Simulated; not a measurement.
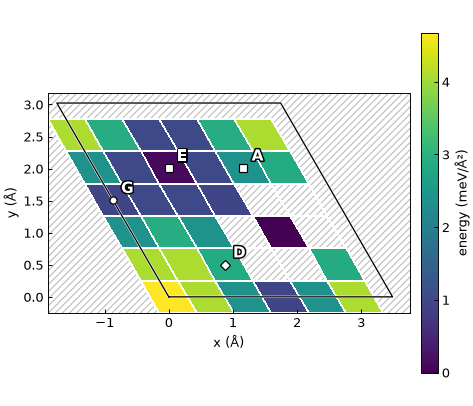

A bilayer of two ZrBr sheets (8 atoms in the cell). The upper layer of a bilayer is slid over the lower one; relaxed at each slide: the heights of all atoms; the origin of the map has Br5 above Br4. Places are given modulo a cell vector. The map is drawn in real space over the plane of the slide. Grid: 6 × 6 points; 9 points were computed and 21 follow by symmetry. At 6 points there is no value. All energies are given in meV/Å² relative to the lowest grid point. These are results of DFT PBE+D3(BJ), scalar-relativistic, plane waves, PAW, not measurements. Settings: cutoff 420 eV, k-mesh 12×12×1, gaussian smearing 0.1 eV, no spin polarisation.

In the figure: one coloured cell a grid point, the outline of one cell of the plane, hatched blanks where no value was computed, lettered points.

Q: Is A the lowest point of the computed grid?

A: No. A lies 2.36 meV/Å² above the lowest grid point, which is at (4/6, 2/6) of the cell vectors.

Q: Rank the lettered points by energy, lowest first.

A: E (0.12 meV/Å²), G (0.95 meV/Å²), A (2.36 meV/Å²), D (2.86 meV/Å²).

The run behind this (8 atoms in its input) took 48 min of wall time on one thread of Intel Xeon Platinum 8488C (Sapphire Rapids). Launch command: `dft run input.yaml --threads 1 --pin off --max-ram 3072MiB --backend cpu --events-out ev --progress --plain --runs-dir out`. The host was shared, so the time is rough. The program was a development build.
